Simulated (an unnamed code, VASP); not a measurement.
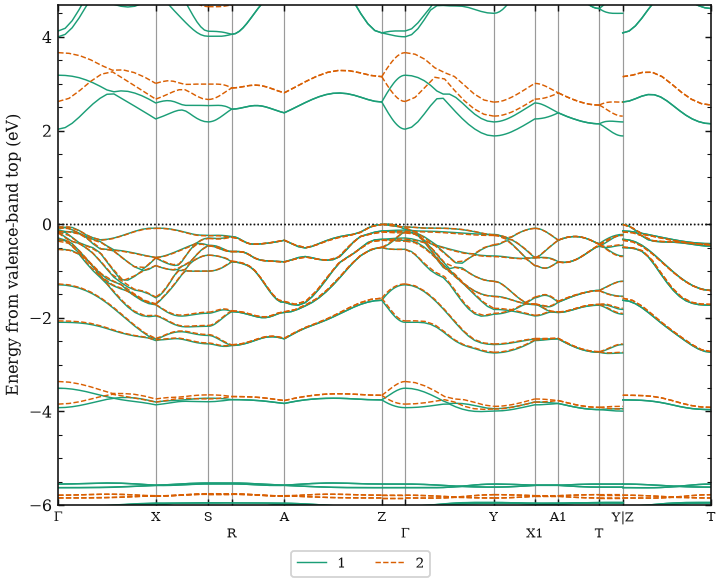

Band structures of HgI$_{2}$, space group Cmc2_1, 6 atoms in the primitive cell (a = 4.40 Å, b = 4.40 Å, c = 13.94 Å, α = 90.00°, β = 90.00°, γ = 114.85°), by two methods on the same cell. Each is counted from its own valence-band top.

Question: Which curve is which? The methods: r2SCAN (VASP), LDA (unnamed code).

Answer: 1 is LDA (unnamed code); 2 is r2SCAN (VASP). LDA (unnamed code) gives a gap of 1.88 eV along the path and r2SCAN (VASP) gives a gap of 2.31 eV along the path.

Settings. LDA (unnamed code): unnamed-code PAW, no spin polarisation, no spin-orbit coupling, 7×7×2 k mesh, 420 eV cutoff, Fermi-Dirac smearing of 0.05 eV (unnamed code). r2SCAN (VASP): VASP PAW PBE potentials, release 64 (Hg, I), no spin polarisation, no spin-orbit coupling, 5×5×2 k mesh, 520 eV cutoff, Fermi-Dirac smearing of 0.05 eV (VASP 6.6.1).

In reduced coordinates of the cell that was run, X is (0.352, 0.352, 0), S is (0, 0.5, 0), R is (0, 0.5, 0.5), A is (0.352, 0.352, 0.5), Z is (0, 0, 0.5), Y is (−0.5, 0.5, 0), X1 is (−0.352, 0.648, 0), A1 is (−0.352, 0.648, 0.5) and T is (−0.5, 0.5, 0.5). The two runs differ in program as well. Spin-orbit coupling is left out, which matters for Hg and I. The PAW data sets were made with another functional. LDA, GGA and most meta-GGA functionals understate gaps. The usual form of HgI2 is red tetragonal.

Run times:

- unnamed code: 193 s of wall time on 1 thread of an Intel Xeon at 2.3 GHz, started by `dft run input.yaml --threads 1 --pin off --max-ram 3584MiB --backend cpu --events-out ev --progress --plain --runs-dir out`.

Each time is that of a single run on a shared host, so it is rough. A time includes anything else that the run computed. The unnamed code was a development build. These times show the scale of the cost.
